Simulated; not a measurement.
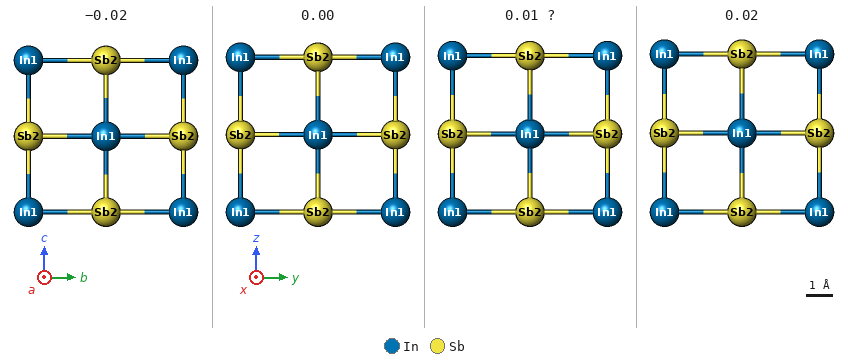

A scan of a crystal of InSb (Fm-3m): the cell is strained along z alone, with the atoms kept at their fractional coordinates. x, y and z are the Cartesian axes of the input. The picture is a ball-and-stick view of the conventional cell (4 times the calculation's cell), seen along the a axis. Lengths and directions refer to the drawn axes.

Theory: DFT LDA, scalar-relativistic, plane waves, PAW. (plane-wave cutoff 420 eV; k-point mesh 14 × 14 × 14; occupations gaussian; smearing width 0.15 eV; no spin polarisation). Energies (free energies at the smearing named) are counted from the cell as listed in its source, which wasn't relaxed.

```tsv
strain	ΔE (meV/atom)
−0.0200	−11.6
−0.0150	−9.4
−0.0100	−6.7
−0.0050	−3.5
0.0000	0.0
0.0050	3.9
0.0100	?
0.0150	12.7
0.0175	15.1
0.0200	17.5
```

Fill in the missing row.

Answer. A straight line between the two neighbours gives 8.3 meV/atom. A cubic through the four nearest rows (0.0000, 0.0050, 0.0150, 0.0175) gives, with Lagrange weights, (−0.1429)(0.0) + (0.6000)(3.9) + (1.0000)(12.7) + (−0.4571)(15.1) = 8.1 meV/atom. The calculation gives 8.1 meV/atom, so the cubic is right to the digits shown and the straight line 0.2 meV/atom too high.

The whole profile:

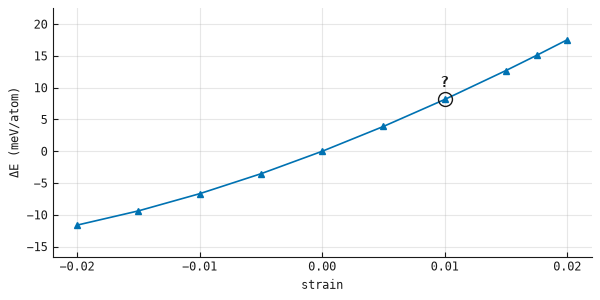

Timing: 9 of the runs behind this (LDA single point; inputs of 2 atoms) took 5.4 to 13 s of wall time each (median 12 s), on one thread (processor not recorded). The program was a development build.
